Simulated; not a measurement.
## Single-point calculation of CaF2 (part 2 of 2)

Continued. System: CaF2 (Fm-3m, 3 atoms in the cell). Method: DFT, LC-wPBE, plane waves, PAW, no spin polarisation; cutoff 420 eV, 6×6×6 k-mesh, fixed occupations. The structure derives from an entry of the Crystallography Open Database. The geometry comes from this level: r2SCAN.

Geometry of the input (Å; fractional positions):
```
0.0000  2.7196  2.7196
2.7196  0.0000  2.7196
2.7196  2.7196  0.0000
Ca 0.0000  0.0000  0.0000
F  0.2500  0.2500  0.2500
F  0.7500  0.7500  0.7500
```

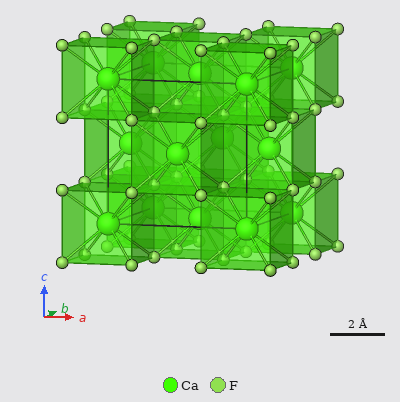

Fig. 1: The structure as given in the input (polyhedral view of the cell 4 times as large as that of the calculation, set on its symmetry axes, seen slightly off an axis; polyhedra are completed across the faces of the cell).

Output, continued:
```
--- Per-component energies (eV) ---
  E_band       = -313.964650
  E_kinetic    = 694.158644
  E_local      = -1780.072358  (includes V_loc(G=0)·N_el)
  E_nonlocal   = 211.213578
  E_hartree    = 634.110659
  E_xc         = -191.033116
  E_vxc        = -268.047916  (∫ρ·V_xc dr)
  E_exx        = -132.962595  (= α·E_x^exact, valence–valence)
  E_paw        = -1239.352498  (= ΣΔE_a)
  E_vpaw       = -173.516832  (= ΣTr[D̂ρ^β])
  E_aug_tail   = 0.004130  (compensation charges beyond the density's cutoff)
  E_ewald      = -1640.241487
  E_core_change = 0.012980  (= ΣΔE_core)
  E_smearing   = -0.000000  (= −TS)
  E_closure    = 0.000000  (closes the sum)
  Σ components = -3444.162064   (vs F -3444.162064, Δ=-4.55e-13)
--- Forces (eV/Å), atoms counted from 1 ---
  atom   1  Ca     0.00000000    -0.00000000    -0.00000000
  atom   2  F     -0.00000000    -0.00000000    -0.00000000
  atom   3  F      0.00000000     0.00000000     0.00000000
  max |Σ_I F_I| component: 2.89e-18 eV/Å
--- Stress (GPa, compression-positive) ---
        1.883115      -0.000000       0.000000
       -0.000000       1.883115       0.000000
        0.000000       0.000000       1.883115
  P = ⅓ Tr σ = 1.8831 GPa (18.831 kbar)
--- Band table (eV; the first three rows and the last of 16) ---
  k-point 0: bands = ["-39.0982", "-22.5362", "-21.5639", "-19.0584", "-19.0584", "-19.0584", "-3.8492", "-3.8492", "-3.8492", "-1.6359", "-1.6359", "-1.6359", "13.7232", "16.6755", "16.6755", "19.1569"]
  k-point 1: bands = ["-39.0876", "-22.6083", "-21.6554", "-19.0747", "-19.0747", "-18.9198", "-3.7052", "-3.7052", "-3.5932", "-1.9823", "-1.7841", "-1.7841", "14.4463", "16.7395", "16.7395", "18.8597"]
  k-point 2: bands = ["-39.0663", "-22.6804", "-21.9198", "-19.1070", "-19.1070", "-18.6202", "-3.3625", "-3.3625", "-3.1040", "-2.5807", "-2.1214", "-2.1214", "15.8550", "16.8725", "16.8725", "18.4078"]
  k-point 15: bands = ["-39.0415", "-22.7143", "-22.2441", "-19.2223", "-18.9129", "-18.4374", "-4.3176", "-3.6581", "-2.9740", "-2.1854", "-1.6839", "-1.4019", "15.3295", "17.2807", "17.5517", "17.9038"]
```

File rho_z.tsv:
```
# z_ang	rho[e/angstrom^3]
# format = dft-planar-average/11
# lattice	0.000000000	2.719592886	2.719592886
# lattice	2.719592886	0.000000000	2.719592886
# lattice	2.719592886	2.719592886	0.000000000
# sites	3
# site	20	0.000000000	0.000000000	0.000000000
# site	9	1.359796443	1.359796443	1.359796443
# site	9	4.079389329	4.079389329	4.079389329
0.000000	7.693710e-1
0.142448	7.626122e-1
0.284895	7.495045e-1
0.427343	7.482394e-1
0.569790	7.715751e-1
0.712238	8.078340e-1
0.854686	8.239529e-1
0.997133	7.870851e-1
1.139581	6.858936e-1
1.282028	5.388080e-1
1.424476	3.852893e-1
1.566924	2.635648e-1
1.709371	1.890120e-1
1.851819	1.557898e-1
1.994266	1.557898e-1
2.136714	1.890120e-1
2.279162	2.635648e-1
2.421609	3.852893e-1
2.564057	5.388080e-1
2.706504	6.858936e-1
2.848952	7.870851e-1
2.991400	8.239529e-1
3.133847	8.078340e-1
3.276295	7.715751e-1
3.418742	7.482394e-1
3.561190	7.495045e-1
3.703638	7.626122e-1
```

File v_z.tsv:
```
# z_ang	v_es[eV]	v_tot[eV]
# format = dft-planar-average/11
# xc	lc_wpbe
# density_cutoff_ev	1680
# datasets	Ca=:simpson_from_first_knot:soft:fock:shift=0	F=:simpson_from_first_knot:soft:fock:shift=0
# lattice	0.000000000	2.719592886	2.719592886
# lattice	2.719592886	0.000000000	2.719592886
# lattice	2.719592886	2.719592886	0.000000000
# sites	3
# site	20	0.000000000	0.000000000	0.000000000
# site	9	1.359796443	1.359796443	1.359796443
# site	9	4.079389329	4.079389329	4.079389329
0.000000	-8.944888e-1	-7.709471e0
0.142448	-9.192968e-1	-7.758205e0
0.284895	-9.810071e-1	-7.793709e0
0.427343	-8.426305e-1	-7.551657e0
0.569790	-3.579181e-1	-6.888789e0
0.712238	4.217296e-1	-5.761041e0
0.854686	1.450758e0	-4.339509e0
0.997133	2.611915e0	-2.724508e0
1.139581	3.841757e0	-8.942833e-1
1.282028	5.162554e0	6.612167e-1
1.424476	6.568097e0	2.002339e0
1.566924	7.971002e0	3.913559e0
1.709371	9.211546e0	5.834067e0
1.851819	9.916886e0	6.610148e0
1.994266	9.916886e0	6.610148e0
2.136714	9.211546e0	5.834067e0
2.279162	7.971002e0	3.913559e0
2.421609	6.568097e0	2.002339e0
2.564057	5.162554e0	6.612167e-1
2.706504	3.841757e0	-8.942833e-1
2.848952	2.611915e0	-2.724508e0
2.991400	1.450758e0	-4.339509e0
3.133847	4.217296e-1	-5.761041e0
3.276295	-3.579181e-1	-6.888789e0
3.418742	-8.426305e-1	-7.551657e0
3.561190	-9.810071e-1	-7.793709e0
3.703638	-9.192968e-1	-7.758205e0
```

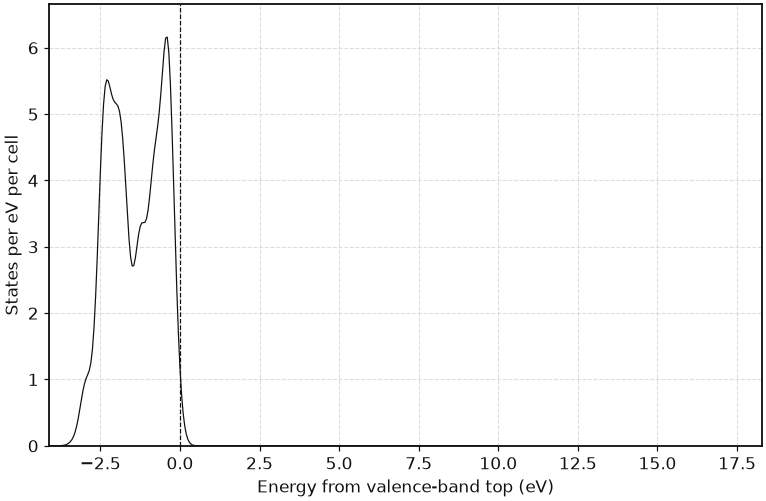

Fig. 2: Density of states (the curve is built from the levels of the k mesh with Gaussians 0.4 eV wide, which also blur the band edges), with energies from the valence-band top. There is a gap of 15.05 eV on the k-point mesh. Small ripples come from the finite k-point mesh.

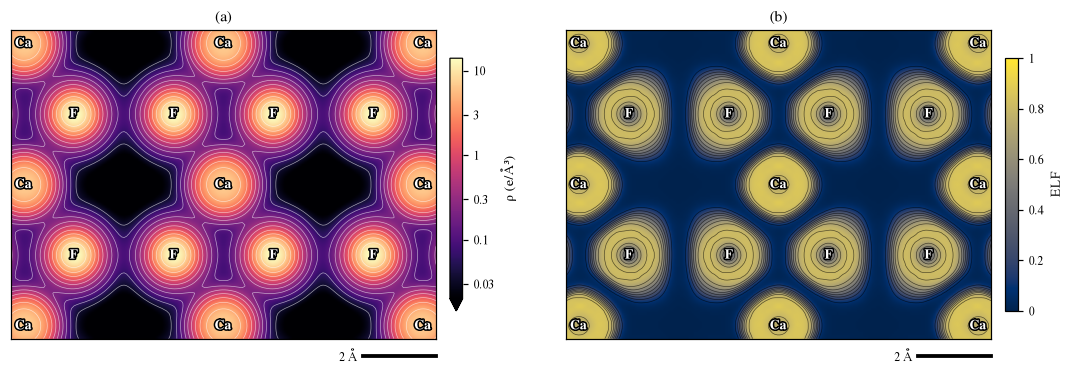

Fig. 3: (a) valence electron density; (b) electron localisation function on the (110) plane of the conventional cell. Atoms in the plane: Ca and F. Ca–F (2.36 Å): the density is about 0.22 e/Å³ at the midpoint; the ELF is about 0.05 at the midpoint (a closed-shell, largely ionic contact). Away from the nuclei the density in this plane falls to 0.007 e/Å³ at its lowest. The strong features right at Ca lie inside the PAW spheres (semicore, d or f shells) and say nothing about bonding. The plotted fields are those of the smooth pseudo-waves, so they aren't physical inside the PAW spheres.

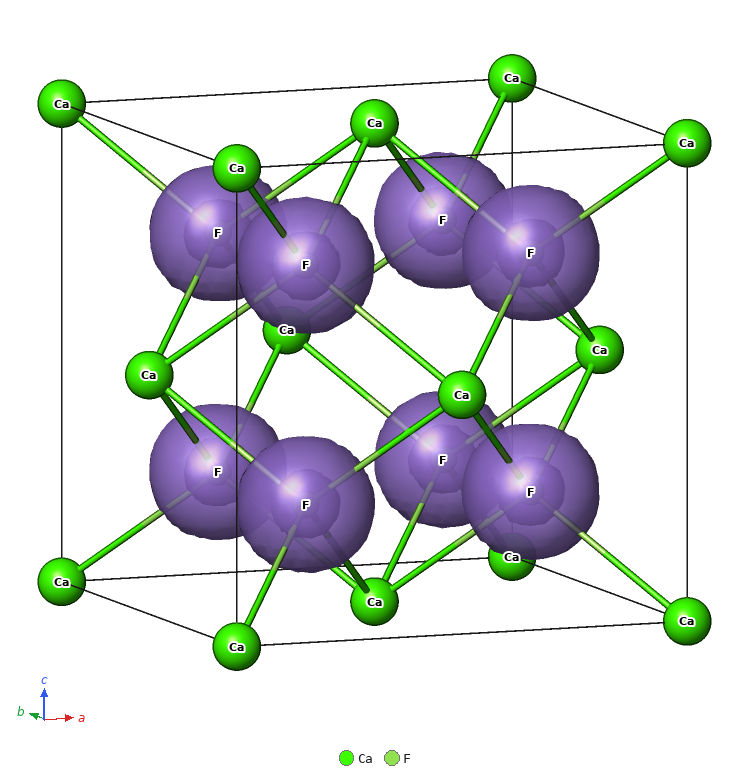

Fig. 4: Isosurface of the electron localisation function at 0.75 (purple), seen slightly off an axis. Core shells and regions of very low density are left out. Sticks mark near contacts. The outline is the cell set on symmetry axes. Profiles from the grid: Ca–F (2.36 Å): the ELF peaks at about 0.80 in the valence shell of F, 0.6 Å from its nucleus, and drops to about 0 between the two atoms, as expected for two separate closed shells.

Summary:

- outcome: converged
- space group (tolerance 0.01 Å): Fm-3m (225)
- electrons treated: 24
- free energy: −3444.1621 eV
- Fermi energy: −1.330 eV
- gap on the k-point mesh: 15.05 eV
- pressure: 1.88 GPa
- largest force (length of the vector): under 0.001 eV/Å
- hardware: 2 threads of an x86-64 CPU, shared host
- wall time: 15 s (CPU time 27 s)
- peak memory: 1.1 GiB

Notes:

Warnings of the run: the exchange loop's threshold is looser than advised for the stress; the SCF threshold is looser than advised for the printed stress.
